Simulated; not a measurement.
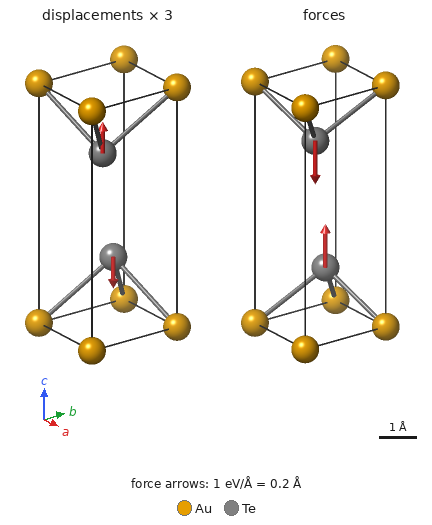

Left: a symmetric starting cell of Te2Au (made from another compound by putting Au in place of Hf), with red arrows for the displacements applied to it (without the part that the change of the cell carries along). Right: the displaced structure with the computed forces. Besides, the cell is strained by +0.7 % along c and −5.3 % across it (volume −9.6 %). Style: ball-and-stick. Shown: the cell of the calculation, slightly off an axis.

The calculation used an electronic-structure code, DFT PBEsol, scalar-relativistic, plane waves, PAW. (plane-wave cutoff 420 eV; k-point mesh 15 × 15 × 6; occupations gaussian; smearing width 0.1 eV; no spin polarisation)

### Where do the forces point?

The Te atoms are displaced by 0.29 Å relative to the cell. No relaxation follows. The starting cell wasn't computed here and needn't be at equilibrium, so the pressure needn't be due to the change alone. Among the bonded contacts that change: Au–Te 2.738 → 2.482 Å. The space group stays P-3m1 (No. 164). The pressure is 40.2 GPa (not all of it need come from the change, since the unchanged cell can be under pressure at this level too). The principal stresses (compression positive) are 34.6 GPa along c and 43.1 GPa across it. The largest forces, 6.1 eV/Å, act on 2 Te atoms of the calculation's cell. The forces point straight back along the displacements (cosine −1.00).

The PBEsol single point behind this (3 atoms in its input) needed 33 s of wall time on one thread (processor not recorded). Command: `dft run input.yaml --threads 1 --pin off --max-ram 1331MiB --backend cpu --events-out ev --progress --plain --runs-dir out`. The program was a development build.
